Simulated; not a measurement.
**What a change does: geometry relaxation on AlAs**

System: AlAs (4 atoms in the cell).
Method of the first run: DFT, PBE, plane waves, PAW, no spin polarisation.

The structure derives from a Materials Project entry. Text and figures count atoms from 1; the logs count them from 0 in places.

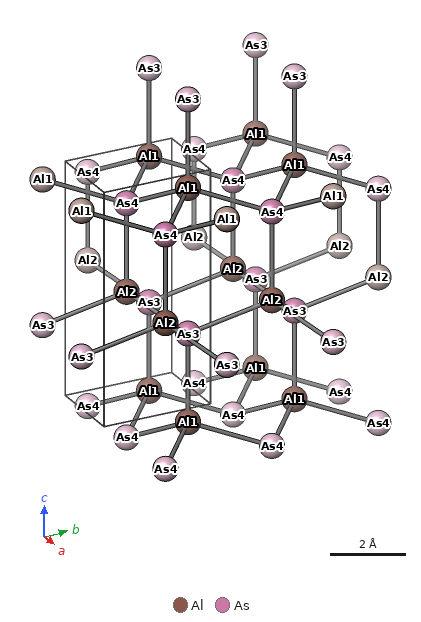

Fig. 1: The structure as given in the input (ball-and-stick view of the cell of the calculation, repeated 2 × 2 × 1, seen slightly off an axis; neighbours outside the cell are drawn fainter; atoms are numbered from 1 in the order of the input). Near neighbours in the crystal (not all of them lie inside the picture): Al has 4 As at 2.43 to 2.46 Å; As has 4 Al at 2.43 to 2.46 Å.

**The input, the first run**
```yaml
crystal:
  lattice:
    - [4.0416538638, 0.0, 0.0]
    - [-2.0208269319, 3.5001749194, 0.0]
    - [0.0, 0.0, 6.4419363585]
  atoms:
    - { symbol: Al, position: [0.3333333333, 0.6666666667, -0.0008366141] }
    - { symbol: Al, position: [0.6666666667, 0.3333333333, 0.4991633859] }
    - { symbol: As, position: [0.3333333333, 0.6666666667, 0.3768366141] }
    - { symbol: As, position: [0.6666666667, 0.3333333333, 0.8768366141] }
basis:
  ecutwfc: 420
kpoints:
  mp_grid: { grid: [15, 15, 5] }
hamiltonian:
  xc: pbe
scf:
  occupations: { method: gaussian, width: 0.02 }
  algorithm: direct_min
output:
  forces: true
  eigenvalues: true
  stress: true
relax:
  adjacent_minimum: "off"
  f_tol: 0.008
  max_steps: 40
```

Command:
```bash
dft run input.yaml --threads 1 --pin off --max-ram 2560MiB --backend cpu --events-out ev --progress --plain --runs-dir out
```

Hardware: 1 thread of Arm Neoverse V2, 24 GiB of memory available, shared host.

**Output, shortened to warnings, some set-up lines, iterations and results (the first run)**
```
Warning: output.stress: scf.convergence.dr2_threshold = 6.4e-8 eV (the default of a walk held to its f_tol) is looser than the 4e-10 eV advised for a printed stress (1e-10 eV for each atom of the cell: 4). What an SCF threshold leaves in a stress goes as its square root, and in the free energy as the threshold itself, and one threshold admits the most on a small cell: of the crystals measured, …
Basis set: ecut = 420 eV, 1785 PW (Γ), exchange–correlation on 60×60×90 points (8 copies of the dense FFT grid, shifted against one another)
Symmetry: 12 space group operations
k-points: 81 of 1125 (time reversal used)
Initial density: superposition of atomic densities (neutral atoms: chi_scale 0, normalization atom), corrected by the library's trained network
[...]
SCF iter   1: F=—  HF=-10789.168700 eV  |F-HF|=—  |Δ(HF+E_count)|=         —  Δρ=1.25e-3  dr2=2.63e-3  ethr=1.77e-3  ⟨swp⟩=8.6  Hψ=7820  notcnv=1
SCF iter   2: F=—  HF=-10789.169209 eV  |F-HF|=—  |Δ(HF+E_count)|=   5.08e-4  Δρ=6.57e-4  dr2=7.14e-4  ethr=7.32e-6  ⟨swp⟩=5.6  Hψ=6318  notcnv=0  defer=57
SCF iter   3: F=—  HF=-10789.168892 eV  |F-HF|=—  |Δ(HF+E_count)|=   3.17e-4  Δρ=8.44e-5  dr2=8.07e-6  ethr=1.93e-8  ⟨swp⟩=4.1  Hψ=9224  notcnv=0  defer=9
SCF iter   4: F=-10789.168865 eV  HF=-10789.168866 eV  |F-HF|=5.21e-7  |Δ(HF+E_count)|=   2.64e-5  Δρ=1.81e-5  dr2=5.03e-7  ethr=1.93e-8  ⟨swp⟩=3.5  Hψ=4559  notcnv=0  defer=6
SCF 1 converged in 4 iterations: F = -10789.168865 eV  dr2 = 5.03e-7
[... 6 lines ...]
SCF iter   1: F=—  HF=-10789.170116 eV  |F-HF|=—  |Δ(HF+E_count)|=         —  Δρ=8.80e-5  dr2=5.17e-6  ethr=1.29e-7  ⟨swp⟩=5.1  Hψ=5333  notcnv=0
SCF iter   2: F=—  HF=-10789.170116 eV  |F-HF|=—  |Δ(HF+E_count)|=   9.67e-8  Δρ=1.74e-5  dr2=4.62e-7  ethr=1.23e-9  ⟨swp⟩=2.9  Hψ=7322  notcnv=0
SCF iter   3: F=-10789.170116 eV  HF=-10789.170116 eV  |F-HF|=1.08e-8  |Δ(HF+E_count)|=   2.00e-7  Δρ=3.30e-6  dr2=1.49e-8  ethr=1.23e-9  ⟨swp⟩=2.8  Hψ=3356  notcnv=0
SCF 3 converged in 3 iterations: F = -10789.170116 eV  dr2 = 1.49e-8
relax step   3: F+E_penalty+E_count = -10789.17011593 eV  Δ(F+E_penalty+E_count) = -5.374e-5 eV  max|allowed force component| = 2.160e-4 eV/Å  Δτ_max = 0.0012 Å  (3 SCF …
SCF converged after 3 iterations
Stability not checked: this state was not tested for a lower state beside it, because a direct minimisation reached the state, and no test of it is asked (direct_minimisation; see scf.lower_state_search)
Free energy (F): -10789.170116 eV
Harris-Foulkes:  -10789.170116 eV  (|F-HF|=1.08e-8)
Internal energy: -10789.170116 eV  (E = F + TS)
E sigma→0 (E₀):  -10789.170116 eV
Fermi energy:    7.180389 eV
--- Per-component energies (eV) ---
  E_band       = -534.122548
  E_kinetic    = 253.420883
  E_local      = -4239.433259  (includes V_loc(G=0)·N_el)
  E_nonlocal   = -1319.951021
  E_hartree    = 2266.731466
  E_xc         = -238.139647
  E_vxc        = -216.808370  (∫ρ·V_xc dr)
  E_paw        = -4606.112053  (= ΣΔE_a)
  E_vpaw       = 455.185772  (= ΣTr[D̂ρ^β])
  E_aug_tail   = 0.000012  (compensation charges beyond the density's cutoff)
  E_ewald      = -2905.686497
  E_smearing   = -0.000000  (= −TS)
  E_closure    = 0.000000  (closes the sum)
  Σ components = -10789.170116   (vs F -10789.170116, Δ=0.00e0)
--- Forces (eV/Å), atoms counted from 1 ---
  atom   1  Al     0.00000000    -0.00000000    -0.00022964
  atom   2  Al     0.00000000     0.00000000    -0.00022964
  atom   3  As    -0.00000000    -0.00000000     0.00020235
  atom   4  As     0.00000000     0.00000000     0.00020235
  max |Σ_I F_I| component: 5.46e-5 eV/Å
--- Stress (GPa, compression-positive) ---
        1.090263       0.000000      -0.000000
       -0.000000       1.090263       0.000000
       -0.000000       0.000000       4.508208
  P = ⅓ Tr σ = 2.2296 GPa (22.296 kbar)
--- Relaxed structure (3 steps of the walk, 3 accepted, 0 SCFs on fresh bases) ---
  F+E_penalty+E_count = -10789.17011593 eV   max|allowed force component| = 2.160e-4 eV/Å
  atoms:
    - { symbol: Al, position: [0.3333333333333333, 0.6666666666666666, -0.0017315586351847516] }
    - { symbol: Al, position: [0.6666666666666666, 0.3333333333333333, 0.49826844136481524] }
    - { symbol: As, position: [0.3333333333333333, 0.6666666666666666, 0.3777315586351848] }
    - { symbol: As, position: [0.6666666666666666, 0.3333333333333333, 0.8777315586351849] }
```

For the second run the input was changed thus:
```diff
-  mp_grid: { grid: [15, 15, 5] }
+  mp_grid: { grid: [12, 12, 4] }
-  algorithm: direct_min
```

How does the second run compare with the first run?

The free energy of the second run is 0.16 meV per atom lower, which comes mainly from the change of mesh; a solver setting shouldn't move a converged energy. The irreducible k-points go from 81 to 57. On the same kind of shared host the second run took about 0.37 times as long.

**Output, shortened to warnings, some set-up lines, iterations and results (the second run)**
```
Warning: output.stress: scf.convergence.dr2_threshold = 6.4e-8 eV (the default of a walk held to its f_tol) is looser than the 4e-10 eV advised for a printed stress (1e-10 eV for each atom of the cell: 4). What an SCF threshold leaves in a stress goes as its square root, and in the free energy as the threshold itself, and one threshold admits the most on a small cell: of the crystals measured, …
Basis set: ecut = 420 eV, 1785 PW (Γ), exchange–correlation on 60×60×90 points (8 copies of the dense FFT grid, shifted against one another)
Symmetry: 12 space group operations
k-points: 57 of 576 (time reversal used)
Initial density: superposition of atomic densities (neutral atoms: chi_scale 0, normalization atom), corrected by the library's trained network
[...]
SCF iter   1: F=—  HF=-10789.170400 eV  |F-HF|=—  |Δ(HF+E_count)|=         —  Δρ=1.27e-3  dr2=2.60e-3  ethr=1.77e-3  ⟨swp⟩=6.2  Hψ=6225  notcnv=0
SCF iter   2: F=—  HF=-10789.169490 eV  |F-HF|=—  |Δ(HF+E_count)|=   9.09e-4  Δρ=6.79e-4  dr2=7.48e-4  ethr=7.22e-6  ⟨swp⟩=1.9  Hψ=1948  notcnv=0
SCF iter   3: F=—  HF=-10789.169520 eV  |F-HF|=—  |Δ(HF+E_count)|=   3.00e-5  Δρ=1.58e-4  dr2=2.84e-5  ethr=2.08e-6  ⟨swp⟩=3.0  Hψ=2507  notcnv=0
SCF iter   4: F=—  HF=-10789.169500 eV  |F-HF|=—  |Δ(HF+E_count)|=   2.04e-5  Δρ=8.24e-5  dr2=1.09e-5  ethr=7.90e-8  ⟨swp⟩=2.0  Hψ=2280  notcnv=0
SCF iter   5: F=—  HF=-10789.169506 eV  |F-HF|=—  |Δ(HF+E_count)|=   5.92e-6  Δρ=3.16e-5  dr2=1.77e-6  ethr=3.04e-8  ⟨swp⟩=2.1  Hψ=1566  notcnv=0
[... 8 lines ...]
SCF iter   1: F=—  HF=-10789.170726 eV  |F-HF|=—  |Δ(HF+E_count)|=         —  Δρ=8.82e-5  dr2=5.53e-6  ethr=1.25e-7  ⟨swp⟩=2.0  Hψ=2850  notcnv=0
SCF iter   2: F=—  HF=-10789.170758 eV  |F-HF|=—  |Δ(HF+E_count)|=   3.24e-5  Δρ=5.30e-5  dr2=2.17e-6  ethr=1.53e-8  ⟨swp⟩=1.0  Hψ=1710  notcnv=0
SCF iter   3: F=-10789.170759 eV  HF=-10789.170759 eV  |F-HF|=1.30e-8  |Δ(HF+E_count)|=   2.06e-7  Δρ=5.25e-6  dr2=2.82e-8  ethr=1.78e-10  ⟨swp⟩=3.2  Hψ=4919  notcnv=0
SCF 3 converged in 3 iterations: F = -10789.170759 eV  dr2 = 2.82e-8
relax step   3: F+E_penalty+E_count = -10789.17075854 eV  Δ(F+E_penalty+E_count) = -5.374e-5 eV  max|allowed force component| = 1.925e-4 eV/Å  Δτ_max = 0.0012 Å  (3 SCF …
SCF converged after 3 iterations
Free energy (F): -10789.170759 eV
Harris-Foulkes:  -10789.170759 eV  (|F-HF|=1.30e-8)
Internal energy: -10789.170759 eV  (E = F + TS)
E sigma→0 (E₀):  -10789.170759 eV
Fermi energy:    7.180218 eV
--- Per-component energies (eV) ---
  E_band       = -534.134984
  E_kinetic    = 253.415760
  E_local      = -4239.412976  (includes V_loc(G=0)·N_el)
  E_nonlocal   = -1319.949131
  E_hartree    = 2266.713580
  E_xc         = -238.138085
  E_vxc        = -216.806353  (∫ρ·V_xc dr)
  E_paw        = -4606.113398  (= ΣΔE_a)
  E_vpaw       = 455.187042  (= ΣTr[D̂ρ^β])
  E_aug_tail   = 0.000012  (compensation charges beyond the density's cutoff)
  E_ewald      = -2905.686521
  E_smearing   = -0.000000  (= −TS)
  E_closure    = 0.000000  (closes the sum)
  Σ components = -10789.170759   (vs F -10789.170759, Δ=0.00e0)
--- Forces (eV/Å), atoms counted from 1 ---
  atom   1  Al     0.00000000    -0.00000000    -0.00016715
  atom   2  Al     0.00000000     0.00000000    -0.00016715
  atom   3  As    -0.00000000    -0.00000000     0.00021778
  atom   4  As     0.00000000     0.00000000     0.00021778
  max |Σ_I F_I| component: 1.01e-4 eV/Å
--- Stress (GPa, compression-positive) ---
        1.093947       0.000000      -0.000000
       -0.000000       1.093947       0.000000
       -0.000000       0.000000       4.488821
  P = ⅓ Tr σ = 2.2256 GPa (22.256 kbar)
--- Relaxed structure (3 steps of the walk, 3 accepted, 0 SCFs on fresh bases) ---
  F+E_penalty+E_count = -10789.17075854 eV   max|allowed force component| = 1.925e-4 eV/Å
  atoms:
    - { symbol: Al, position: [0.3333333333333333, 0.6666666666666666, -0.0017320235537552674] }
    - { symbol: Al, position: [0.6666666666666666, 0.3333333333333333, 0.49826797644624476] }
    - { symbol: As, position: [0.3333333333333333, 0.6666666666666666, 0.3777320235537553] }
    - { symbol: As, position: [0.6666666666666666, 0.3333333333333333, 0.8777320235537555] }
```

**The two runs side by side**

| quantity | the first run | the second run |
| --- | --- | --- |
| outcome | converged | converged |
| free energy per atom (eV) | −2697.2925 | −2697.2927 |
| gap on the mesh (eV) | 1.44 | 1.44 |
| pressure (GPa) | 2.23 | 2.23 |
| largest force (eV/Å) | 0.000 | 0.000 |
| irreducible k-points | 81 | 57 |
| SCF iterations | – | 12 |
| wall time (shared host) | 57 s | 21 s |

For both runs: Warnings: the SCF threshold is looser than advised for the printed stress.
